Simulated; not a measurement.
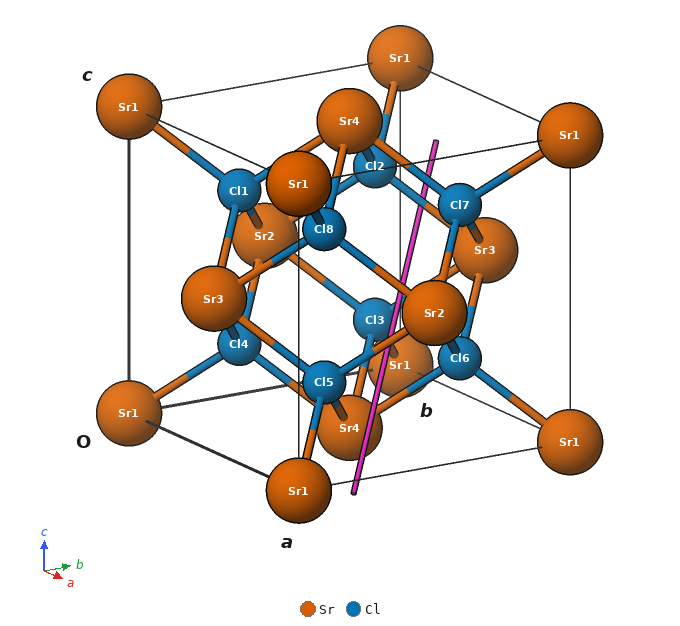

For SrCl2, coordinates from a relaxation with DFT, r2SCAN, plane waves, PAW: the coloured rod is the axis of a symmetry operation of the crystal. All values are computed from the atomic coordinates in the standard setting (tolerance 0.002 Å).

a = 6.995 Å, b = 6.995 Å, c = 6.995 Å, α = 90.00°, β = 90.00°, γ = 90.00°.

```
atom       x       y       z
 Sr1  0.0000  0.0000  0.0000
 Cl1  0.2500  0.2500  0.7500
 Cl2  0.2500  0.7500  0.7500
 Sr2  0.0000  0.5000  0.5000
 Cl3  0.2500  0.7500  0.2500
 Cl4  0.2500  0.2500  0.2500
 Sr3  0.5000  0.0000  0.5000
 Cl5  0.7500  0.2500  0.2500
 Cl6  0.7500  0.7500  0.2500
 Sr4  0.5000  0.5000  0.0000
 Cl7  0.7500  0.7500  0.7500
 Cl8  0.7500  0.2500  0.7500
```

Take the operation x, y, z → −z+1/2, −x+3/2, y.

Q: What kind of operation is it, and where does it lie?

A: It is a 3₂ screw rotation with translation (−1/3, 1/3, 1/3), about the line along [−1 1 1] through (1/2, 2/3, 1/3).

Q: Onto which atom does it carry each atom (up to whole multiples of a, b and c)?

A: Sr1 → Sr4, Cl1 → Cl5, Cl2 → Cl8, Sr2 → Sr2, Cl3 → Cl1, Cl4 → Cl4, Sr3 → Sr1, Cl5 → Cl3, Cl6 → Cl2, Sr4 → Sr3, Cl7 → Cl7, Cl8 → Cl6.

Q: What is the crystal's space group?

A: Fm-3m (No. 225).

Run time: the r2SCAN relaxation behind this (3 atoms in its input) needed 5.3 s of wall time on 2 threads of AMD EPYC 7R13 (Zen 3), with a peak memory of 0.76 GiB. The command was `dft run input.yaml --threads 2 --pin off --max-ram 29491MiB --backend cpu --events-out ev --progress --plain --runs-dir out`. The host was shared, so the time is rough. The program was a development build.
